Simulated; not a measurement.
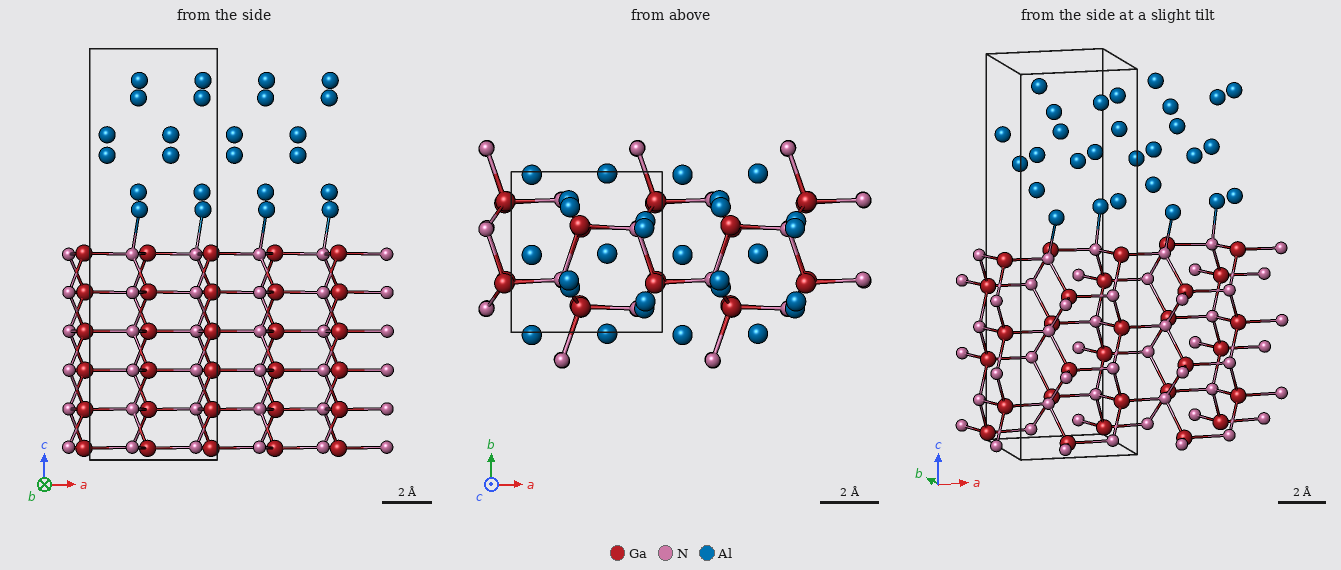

A ball-and-stick picture of a periodic stack of two materials, seen from the side, from above and from the side at a slight tilt; the box is the simulation cell in a reduced setting, and 2×1 cells are drawn in the plane (a layer on the cell's face shows at both ends).

Q: Describe the two parts of the stack.

A: GaN (1 1 0) (P6_3mc, 24 atoms) and Al (1 1 1) (Fm-3m, 12 atoms).

Q: Give the in-plane cell and the period of the stack.

A: The in-plane vectors are 5.24 and 5.57 Å long, those of GaN, to which Al is strained; the stack repeats after 17.0 Å.

The atoms and the stacking vector were relaxed with the program, DFT PBE, scalar-relativistic, plane waves, PAW, the in-plane cell held. The two parents, named as they started, are listed structures, not always the stable forms, and thin layers can change their stacking on relaxation.

Cost: the PBE cell relaxation behind this (36 atoms in its input) took 26 min of wall time on 8 threads of Intel Xeon at 2.7 GHz, with a peak memory of 4.8 GiB. The host was shared with other jobs. The program was a development build.
